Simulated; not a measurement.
```yaml
crystal:
  lattice:
    - [5.24404, 0.00000, 0.00000]
    - [0.00000, 5.31472, 0.00000]
    - [0.00000, 0.00000, 3.93430]
  atoms:
    - { symbol: W, position: [0.50000, 0.00000, 0.93526] }
    - { symbol: W, position: [0.00000, 0.50000, 0.06474] }
    - { symbol: O, position: [0.25000, 0.75000, 0.00000] }
    - { symbol: O, position: [0.75000, 0.75000, 0.00000] }
    - { symbol: O, position: [0.75000, 0.25000, 0.00000] }
    - { symbol: O, position: [0.25000, 0.25000, 0.00000] }
    - { symbol: O, position: [0.50000, 0.00000, 0.48954] }
    - { symbol: O, position: [0.00000, 0.50000, 0.51046] }
```

Space group Pmmn; changed on purpose from its base cell (normal strain along x -0.0133, normal strain along y +0.0000); computed pressure about 3 GPa in this cell; PAW files of the earlier set (soft_1).

Method: DFT PBEsol, scalar-relativistic, plane waves, PAW.

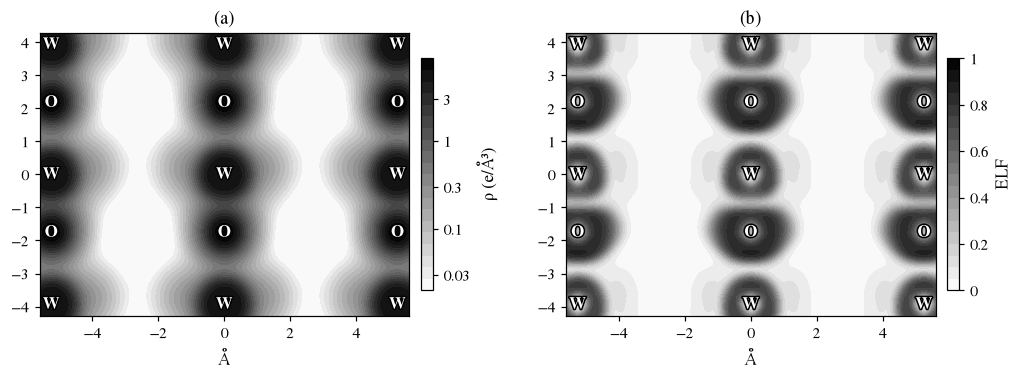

WO₃. (a) valence charge density (pseudo); (b) ELF on the (010) plane of the conventional cell.

The density is the valence pseudo-density of a PAW calculation; it isn't the true density close to the nuclei.

Question: Describe what can be read from this map.

Answer: Atoms in the plane: W and O. W–O (1.75 Å): ρ at the midpoint is about 1.6 e/Å³; the ELF peaks at about 0.75 in the valence shell of O, 0.5 Å from its nucleus, and drops to about 0.30 between the two atoms. The density dies away to nearly zero in the voids. The features right at W lie inside the PAW spheres, where the map follows smoothed inner orbitals and isn't to be read closely.

Run time: the PBEsol single point behind this (8 atoms in its input) took 38 s of wall time on 2 threads of Arm Neoverse N1, with a peak memory of 0.6 GiB. Command: `dft run input.yaml --threads 2 --pin off --max-ram 4096MiB --backend cpu --events-out ev --progress --plain --runs-dir out`. The host was shared, and the program was a development build.
